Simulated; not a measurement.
**Mending a single-point calculation on LaHg₂**

System: LaHg₂ (3 atoms in the cell).
Method of run 1: DFT, PBE, all-electron datasets made for the crystal, no spin polarisation.

The structure derives from an entry of the Crystallography Open Database. The run did not end well. Text and figures count atoms from 1; the logs count them from 0 in places.

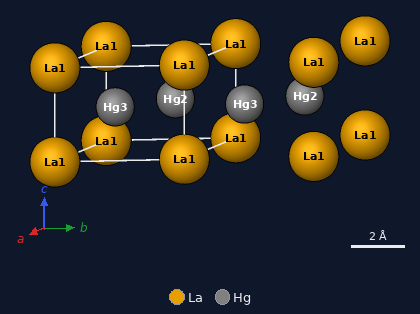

Fig. 1: The structure as given in the input (spheres-only view of the cell of the calculation, repeated 1 × 2 × 1, seen slightly off an axis; atoms are numbered from 1 in the order of the input).

The input, run 1:
```yaml
crystal:
  lattice:
    - [4.9579982887, 0.0, 0.0]
    - [-2.4789991444, 4.29375247, 0.0]
    - [0.0, 0.0, 3.64]
  atoms:
    - { symbol: La, position: [0.0, 0.0, 0.0] }
    - { symbol: Hg, position: [0.3333333333, 0.6666666667, 0.5] }
    - { symbol: Hg, position: [0.6666666667, 0.3333333333, 0.5] }
kpoints:
  mp_grid: { grid: [8, 8, 9] }
  band_path:
    path:
      - [0.0, 0.0, 0.0]
      - [0.5, 0.0, 0.0]
      - [0.3333333333, 0.3333333333, 0.0]
      - [0.0, 0.0, 0.0]
      - [0.0, 0.0, 0.5]
      - [0.5, 0.0, 0.5]
      - [0.3333333333, 0.3333333333, 0.5]
      - [0.0, 0.0, 0.5]
      - [0.5, 0.0, 0.5]
    npoints: 8
scf:
  occupations: { method: fermi_dirac, width: 0.08 }
  mixing: { algorithm: anderson, beta: 0.95, ndim: 1, preconditioner: none }
  max_iter: 100
hamiltonian:
  xc: pbe
  pseudopotentials: { kind: all_electron, datasets: crystal }
output:
  forces: true
  stress: true
  eigenvalues: true
  efg: { contact_densities: true }
```

Command:
```bash
dft run input.yaml --threads 1 --pin off --max-ram 3072MiB --backend cpu --events-out ev --progress --plain --runs-dir out
```

Hardware: 1 thread of an x86-64 CPU, shared host.

Output, shortened to warnings, some set-up lines, iterations and results (run 1):
```
Error: the norm of a band or of a sum of bands, with what the atoms' spheres take of it, is -54.772, and has to be over 0.02; with hamiltonian.pseudopotentials.dataset_attempts: first (leave it out) a run has one attempt alone, as have the first cell under checkpoint.read, a study of thermal expansion and a cell behind the run's first close except in relaxations and dynamics; check the atoms' …
Basis set: ecut = 260 eV, 741 PW (Γ), exchange–correlation on 54×54×40 points (8 copies of the dense FFT grid, shifted against one another)
Symmetry: 24 space group operations
k-points: 50 of 576
Initial density: superposition of atomic densities (neutral atoms: chi_scale 0, normalization atom)
[...]
SCF iter   1: F=—  HF=-1298770.519099 eV  |F-HF|=—  |Δ(HF+E_count)|=         —  Δρ=5.44e-2  dr2=4.73e0  ethr=1.36e-2  ⟨swp⟩=2.0  Hψ=8230  notcnv=0
SCF iter   2: F=—  HF=-1298774.026123 eV  |F-HF|=—  |Δ(HF+E_count)|=    3.51e0  Δρ=7.84e-2  dr2=1.24e1  ethr=1.35e-2  ⟨swp⟩=4.2  Hψ=4991  notcnv=0
SCF iter   3: F=—  HF=-1298803.835547 eV  |F-HF|=—  |Δ(HF+E_count)|=    2.98e1  Δρ=1.13e0  dr2=1.79e3  ethr=1.35e-2  ⟨swp⟩=4.6  Hψ=5617  notcnv=0
SCF iter   1: F=—  HF=-1298770.519099 eV  |F-HF|=—  |Δ(HF+E_count)|=         —  Δρ=5.44e-2  dr2=4.73e0  ethr=1.36e-2  ⟨swp⟩=2.0  Hψ=8230  notcnv=0
SCF iter   2: F=—  HF=-1298774.026120 eV  |F-HF|=—  |Δ(HF+E_count)|=    3.51e0  Δρ=7.84e-2  dr2=1.24e1  ethr=1.35e-2  ⟨swp⟩=4.2  Hψ=4991  notcnv=0
SCF iter   3: F=—  HF=-1298803.836033 eV  |F-HF|=—  |Δ(HF+E_count)|=    2.98e1  Δρ=1.13e0  dr2=1.79e3  ethr=1.35e-2  ⟨swp⟩=4.6  Hψ=5617  notcnv=0
SCF iter   1: F=—  HF=-1298770.443205 eV  |F-HF|=—  |Δ(HF+E_count)|=         —  Δρ=5.35e-2  dr2=4.63e0  ethr=8.99e-3  ⟨swp⟩=2.2  Hψ=9951  notcnv=0
SCF iter   2: F=—  HF=-1298774.861362 eV  |F-HF|=—  |Δ(HF+E_count)|=    4.42e0  Δρ=9.79e-2  dr2=1.56e1  ethr=8.99e-3  ⟨swp⟩=5.0  Hψ=6450  notcnv=0
SCF iter   3: F=—  HF=-1298823.589194 eV  |F-HF|=—  |Δ(HF+E_count)|=    4.87e1  Δρ=1.33e0  dr2=2.26e3  ethr=8.99e-3  ⟨swp⟩=4.5  Hψ=7106  notcnv=0
SCF iter   1: F=—  HF=-1298770.443205 eV  |F-HF|=—  |Δ(HF+E_count)|=         —  Δρ=5.35e-2  dr2=4.63e0  ethr=8.99e-3  ⟨swp⟩=2.2  Hψ=9951  notcnv=0
SCF iter   2: F=—  HF=-1298774.861363 eV  |F-HF|=—  |Δ(HF+E_count)|=    4.42e0  Δρ=9.79e-2  dr2=1.56e1  ethr=8.99e-3  ⟨swp⟩=5.0  Hψ=6450  notcnv=0
SCF iter   3: F=—  HF=-1298823.589170 eV  |F-HF|=—  |Δ(HF+E_count)|=    4.87e1  Δρ=1.33e0  dr2=2.26e3  ethr=8.99e-3  ⟨swp⟩=4.5  Hψ=7106  notcnv=0
Error: the norm of a band or of a sum of bands, with what the atoms' spheres take of it, is -54.772, and has to be over 0.02; with hamiltonian.pseudopotentials.dataset_attempts: first (leave it out) a run has one attempt alone, as have the first cell under checkpoint.read, a study of thermal …
```

Q: Diagnose this run and give a change of the input that cures it.

A: The input was spoiled on purpose: mixing far too strong (`scf.mixing`). Undamped mixing lets the charge slosh. The run did not converge: “the norm of a band or of a sum of bands, with what the atoms' spheres take of it, is -54.772, and has to be over 0.02; with hamiltonian.pseudopotentials.dataset_attempts: first (leave it out) a run has one attempt alone, as have the first cell under checkpoint.read, a study of thermal expansion and a cell behind the run's first close except in relaxations and dynamics …” Its last values are not results. The program warns: the field gradients leave out spin–orbit coupling.

A run of the same system that converges differs from this input as follows (lines with − go, lines with + come):
```diff
-  mixing: { algorithm: anderson, beta: 0.95, ndim: 1, preconditioner: none }
-  max_iter: 100
```

Output, shortened to warnings, some set-up lines, iterations and results (run 2):
```
Basis set: ecut = 260 eV, 741 PW (Γ), exchange–correlation on 54×54×40 points (8 copies of the dense FFT grid, shifted against one another)
Symmetry: 24 space group operations
k-points: 50 of 576
Initial density: superposition of atomic densities (neutral atoms: chi_scale 0, normalization atom)
[...]
SCF iter   1: F=—  HF=-1298770.519099 eV  |F-HF|=—  |Δ(HF+E_count)|=         —  Δρ=5.44e-2  dr2=4.73e0  ethr=1.36e-2  ⟨swp⟩=2.0  Hψ=8230  notcnv=0
SCF iter   2: F=—  HF=-1298769.688821 eV  |F-HF|=—  |Δ(HF+E_count)|=   8.30e-1  Δρ=2.62e-2  dr2=1.04e0  ethr=1.35e-2  ⟨swp⟩=2.1  Hψ=3007  notcnv=0
SCF iter   3: F=—  HF=-1298769.359637 eV  |F-HF|=—  |Δ(HF+E_count)|=   3.29e-1  Δρ=5.81e-3  dr2=3.47e-2  ethr=1.02e-4  ⟨swp⟩=2.8  Hψ=6516  notcnv=0
SCF iter   4: F=—  HF=-1298769.378280 eV  |F-HF|=—  |Δ(HF+E_count)|=   1.86e-2  Δρ=3.74e-3  dr2=6.69e-3  ethr=9.92e-5  ⟨swp⟩=3.0  Hψ=3596  notcnv=0
SCF iter   5: F=—  HF=-1298769.385994 eV  |F-HF|=—  |Δ(HF+E_count)|=   7.71e-3  Δρ=9.52e-4  dr2=5.07e-4  ethr=1.91e-5  ⟨swp⟩=3.0  Hψ=2721  notcnv=0
SCF iter   6: F=—  HF=-1298769.385919 eV  |F-HF|=—  |Δ(HF+E_count)|=   7.49e-5  Δρ=2.60e-4  dr2=6.64e-5  ethr=1.45e-6  ⟨swp⟩=3.0  Hψ=3536  notcnv=0
SCF iter   7: F=—  HF=-1298769.385942 eV  |F-HF|=—  |Δ(HF+E_count)|=   2.36e-5  Δρ=1.09e-4  dr2=9.82e-6  ethr=1.90e-7  ⟨swp⟩=3.0  Hψ=2840  notcnv=0
SCF iter   8: F=—  HF=-1298769.385941 eV  |F-HF|=—  |Δ(HF+E_count)|=   1.17e-6  Δρ=3.76e-5  dr2=1.30e-6  ethr=2.80e-8  ⟨swp⟩=2.2  Hψ=2433  notcnv=0
SCF iter   9: F=—  HF=-1298769.385941 eV  |F-HF|=—  |Δ(HF+E_count)|=   1.42e-8  Δρ=1.29e-5  dr2=2.03e-7  ethr=3.72e-9  ⟨swp⟩=3.4  Hψ=3103  notcnv=0
SCF iter  10: F=-1298769.385941 eV  HF=-1298769.385941 eV  |F-HF|=8.61e-9  |Δ(HF+E_count)|=   2.56e-8  Δρ=3.39e-6  dr2=1.41e-8  ethr=5.79e-10  ⟨swp⟩=2.2  Hψ=2435  notcnv=0
SCF 1 converged in 10 iterations: F = -1298769.385944 eV  dr2 = 1.41e-8
  Residual-converged pass: ⟨swp⟩=4.0  Hψ=3445  notcnv=0  max |occ|·‖R‖ = 6.4e-6 eV (tolerance 6.5e-6 eV)  dr2=1.26e-8  dr2_onsite=3.05e-9  max |Δocc| = 3.2e-9
NSCF: frozen V_eff on 65 k-points
SCF converged after 10 iterations
Free energy (F): -1298769.385944 eV
Harris-Foulkes:  -1298769.385944 eV  (|F-HF|=8.61e-9)
Internal energy: -1298769.332372 eV  (E = F + TS)
E sigma→0 (E₀):  -1298769.359158 eV
Entropy (-TS):   -0.053572 eV (-17.857 meV/atom)
Past the cutoff: the bands carry plane waves up to 1.75 times it, of which those up to 1.5 times it add -0.000315 eV an atom, each by itself; the spheres take 0.000401 eV an atom off the energy for waves past 1.75 times it
By the cutoff:   a pressure is off by up to 0.007 GPa (1.2 times the spheres' own share and the shells' term, over an atom's volume, and 0.004 GPa: a bound that held against runs at twice the plane waves)
Past the cutoffs: a stress includes 0.0008 GPa for waves and charges beyond them, in addition to the slope of what the spheres take
In the spheres:  the bands' charges fall short by 7.0e-6 e at most (sound up to 1e-3)
Fermi energy:    18.255426 eV
--- Per-component energies (eV) ---
  E_band       = 303.101571
  E_kinetic    = 581.471992
  E_local      = -1268.854556  (includes V_loc(G=0)·N_el)
  E_nonlocal   = 589.206599
  E_hartree    = 616.985872
  E_xc         = -300.504097
  E_vxc        = -353.470722  (∫ρ·V_xc dr)
  E_paw        = -1301746.986586  (= ΣΔE_a)
  E_vpaw       = -6087.251037  (= ΣTr[D̂ρ^β])
  E_ewald      = -2848.679254
  E_smearing   = -0.053572  (= −TS)
  E_closure    = 5608.027659  (closes the sum)
  Σ components = -1298769.385944   (vs F -1298769.385944, Δ=0.00e0)
  The terms above E_closure are by the made datasets' own strengths, without shells solved beside the bands.
--- Forces (eV/Å), atoms counted from 1 ---
  atom   1  La    -0.00000000     0.00000000     0.00000000
  atom   2  Hg     0.00000000     0.00000000     0.00000000
  atom   3  Hg    -0.00000000    -0.00000000    -0.00000000
  max |Σ_I F_I| component: 6.31e-30 eV/Å
--- Stress (GPa, compression-positive) ---
        4.462318       0.000000       0.000000
       -0.000000       4.462318       0.000000
        0.000000       0.000000       1.525227
  P = ⅓ Tr σ = 3.4833 GPa (34.833 kbar)
--- PAW observables at the nuclei: V_zz in 10²¹ V/m², potentials from the cell's mean, atoms counted from 1 ---
  atom   1  La V_zz =    +6.971767   η = 0.0000   by run symmetry: allowed
            electrostatic potential = -9880.156269 V   contact ρ = 2246650.710992 e/Å³
  atom   2  Hg V_zz =   +28.018260   η = 0.0000   by run symmetry: allowed
            electrostatic potential = -16795.434881 V   contact ρ = 14120803.000059 e/Å³
[...]
```

The two runs side by side:

| quantity | run 1 | run 2 |
| --- | --- | --- |
| outcome | not converged | converged |
| free energy per atom (eV) | – | −432923.1286 |
| pressure (GPa) | – | 3.48 |
| volume per atom (Å³) | – | 25.83 |
| largest force (eV/Å) | – | 0.000 |
| SCF iterations | – | 10 |
| irreducible k-points | – | 50 |
| plane waves at Γ | – | 741 |
| wall time (shared host) | 35 s | 18 s |

Notes on run 2: The program warns: the field gradients leave out spin–orbit coupling. Spin–orbit coupling is left out, which matters for Hg.
